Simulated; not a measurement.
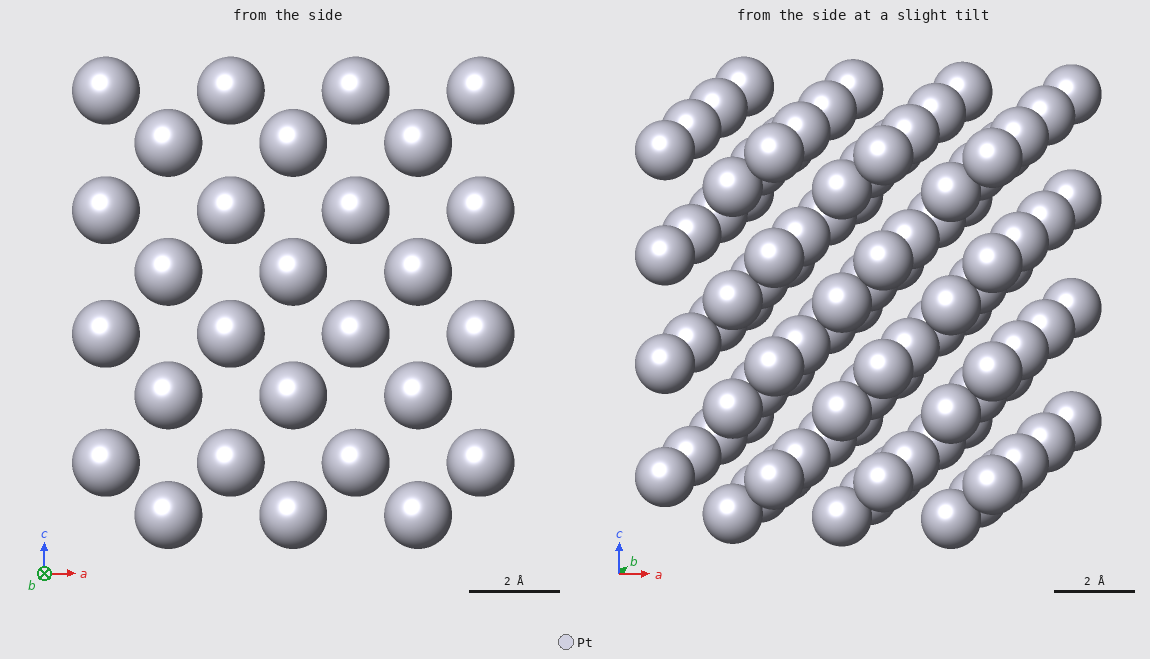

A spheres-only picture of a periodic slab, seen from the side and from the side at a slight tilt. The surface normal points up in side views; the vacuum is left out. 3×3 cells are drawn in the plane, with atoms at the edges repeated.

The cell holds 8 Pt. The slab was cut from bulk Pt (Fm-3m).

**What is its extent along the surface normal?**

About 9 Å from the lowest to the highest atom.

**Write the layer sequence, upper face first.**

Eight planes: Pt / Pt / Pt / Pt / Pt / Pt / Pt / Pt.

**Index the surface.**

(1 1 0).

Setup: DFT r2SCAN, scalar-relativistic, plane waves, PAW; wavefunction cutoff 500 eV, a 12×9×1 grid in reciprocal space, Gaussian smearing of 0.1 eV, no spin polarisation.

**Work functions?**

5.26 eV on both faces.

The cell started as a structure based on an entry of the Crystallography Open Database, from which, or from its relaxed cell, a slab was cut. The atoms were relaxed in a fixed cell with the program, DFT r2SCAN, scalar-relativistic, plane waves, PAW.

Run time: the r2SCAN relaxation behind this (8 atoms in its input) took 10 min of wall time on 2 threads of Arm Neoverse V1, with a peak memory of 1.8 GiB. The host was shared, so the time is rough. The program was a development build.
